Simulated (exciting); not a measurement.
**Energy of In along an even scaling of the cell**

System: In (I4/mmm, 1 atom in the cell).
Method: Kohn-Sham DFT of a periodic cell, PBE, all-electron LAPW+lo, shipped species files, no spin polarisation (exciting sodium).

The 7 runs differ only in the geometry, by an even scaling of the cell at fixed fractional positions. The structure derives from an entry of the Crystallography Open Database.

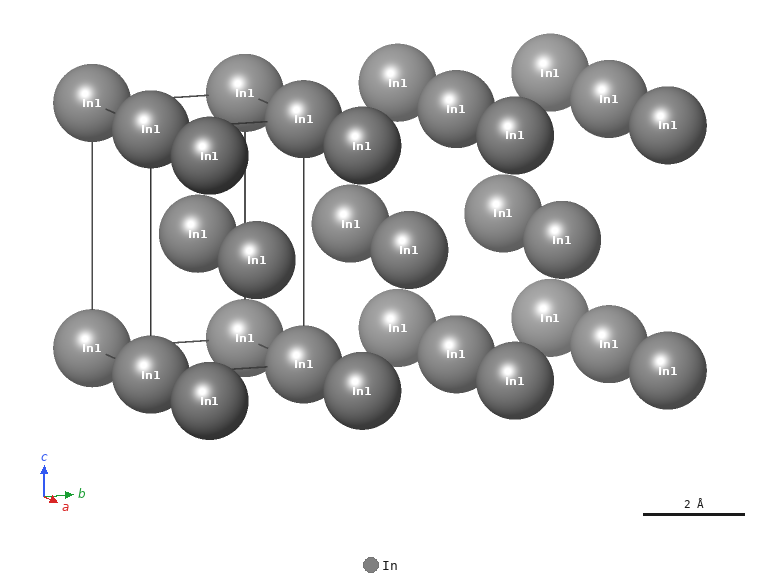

Figure 1. The structure of run 4 (spheres-only view of the cell 2 times as large as that of the calculation, set on its symmetry axes, repeated 2 × 3 × 1, seen slightly off an axis; atoms are numbered from 1 in the order of the input).

**Input of run 4**
```
<input>
  <title>In</title>
  <structure speciespath="./" tshift="false">
    <crystal scale="1">
      <basevect>-3.071693123795 3.071693123795 4.674615514487</basevect>
      <basevect>3.071693123795 -3.071693123795 4.674615514487</basevect>
      <basevect>3.071693123795 3.071693123795 -4.674615514487</basevect>
    </crystal>
    <species speciesfile="In.xml" rmt="2.3">
      <atom coord="0.000000000000 0.000000000000 0.000000000000"/>
    </species>
  </structure>
  <groundstate do="fromscratch" ngridk="11 11 11" rgkmax="9" gmaxvr="14" lmaxapw="10" lmaxmat="10" lmaxvr="8" xctype="GGA_PBE" stype="Fermi Dirac" swidth="0.00183747" nempty="8" ValenceRelativity="iora*" epsengy="1e-05" epspot="1e-05" maxscl="60" tforce="true" outputlevel="normal"/>
  <properties>
    <chargedensityplot>
      <plot3d>
        <box grid="17 17 17">
          <origin coord="0 0 0"/>
          <point coord="1 0 0"/>
          <point coord="0 1 0"/>
          <point coord="0 0 1"/>
        </box>
      </plot3d>
    </chargedensityplot>
    <elfplot>
      <plot3d>
        <box grid="17 17 17">
          <origin coord="0 0 0"/>
          <point coord="1 0 0"/>
          <point coord="0 1 0"/>
          <point coord="0 0 1"/>
        </box>
      </plot3d>
    </elfplot>
    <exccplot>
      <plot3d>
        <box grid="17 17 17">
          <origin coord="0 0 0"/>
          <point coord="1 0 0"/>
          <point coord="0 1 0"/>
          <point coord="0 0 1"/>
        </box>
      </plot3d>
    </exccplot>
  </properties>
</input>
```

Command:
```bash
OMP_NUM_THREADS=1 exciting_smp
```

Lattice vectors (Å) and fractional positions of run 4:
```
  -1.625470    1.625470    2.473700
   1.625470   -1.625470    2.473700
   1.625470    1.625470   -2.473700
In  0.000000  0.000000  0.000000
```

Run 6 has the same physical settings and fractional positions; its lattice vectors (Å) are:
```
  -1.646860    1.646860    2.506252
   1.646860   -1.646860    2.506252
   1.646860    1.646860   -2.506252
```

**Results, with one run withheld**

```csv
run,volume per atom (Å³),"free energy per atom, from the lowest run given (meV)"
1,24.575,42.30
2,25.098,27.26
3,25.621,15.99
4,26.144,7.86
5,26.666,2.57
6,27.189,?
7,27.712,0.00
```

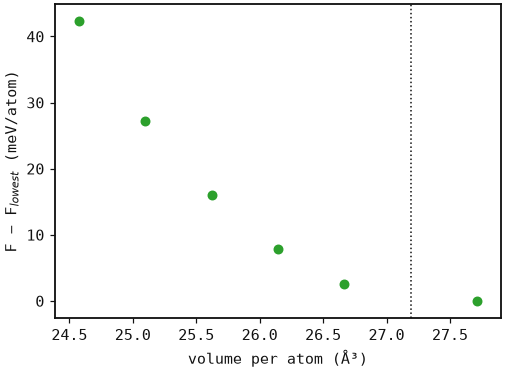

Figure 2. Free energy per atom of the runs given; the dotted line marks run 6.

Estimate the energy of run 6 from the others.

A cubic polynomial in V^(−2/3) (the Birch–Murnaghan form), fitted to the 6 runs given, misses them by at most 0.07 meV per atom. With x = V^(−2/3) − 0.11413 Å⁻², it reads F = 10.682 + 5091.6 x + 5.9289e+05 x² + 63.437 x³ (meV per atom). At run 6 it gives 0.09 meV per atom, and the run itself gives −0.01. The fit has its minimum at 27.471 Å³ per atom, where V d²F/dV² gives 37.1 GPa. Cell shape and fractional positions are held, so this is the stiffness under even scaling; the relaxed bulk modulus wasn't computed.

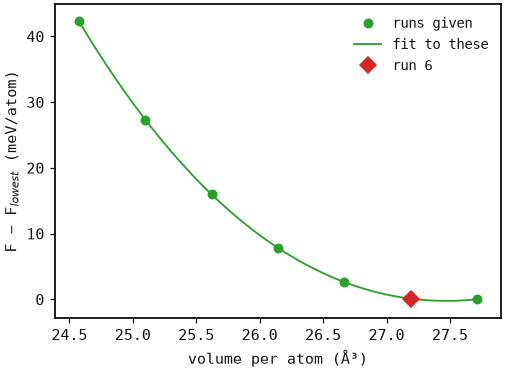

Figure 3. The fit and the withheld run.

**Some lines of the output (run 6)**
```
[...]
 Absolute change in total energy   (target) :  0.191745E-03  ( 0.100000E-04)
 Total energy                               :     -5883.26079357
 Fermi energy                               :         0.22583142
 DOS at Fermi energy (states/Ha/cell)       :        13.61018114
 Absolute change in total energy   (target) :  0.600971E-04  ( 0.100000E-04)
 Total energy                               :     -5883.26080247
 DOS at Fermi energy (states/Ha/cell)       :        13.61019515
 Absolute change in total energy   (target) :  0.890277E-05  ( 0.100000E-04)
 Total energy                               :     -5883.26079913
 Fermi energy                               :         0.22583141
 DOS at Fermi energy (states/Ha/cell)       :        13.61017318
 Absolute change in total energy   (target) :  0.334491E-05  ( 0.100000E-04)
 Total energy                               :     -5883.26079986
 DOS at Fermi energy (states/Ha/cell)       :        13.61017220
```

Wall-clock times: PBE equation of state (6 runs), 49 to 68 s each; PBE single point, 74 s. They ran on one thread of Arm Neoverse V2. The times give a sense of scale, and aren't a controlled comparison. The hosts were shared with other jobs, which can slow a run.
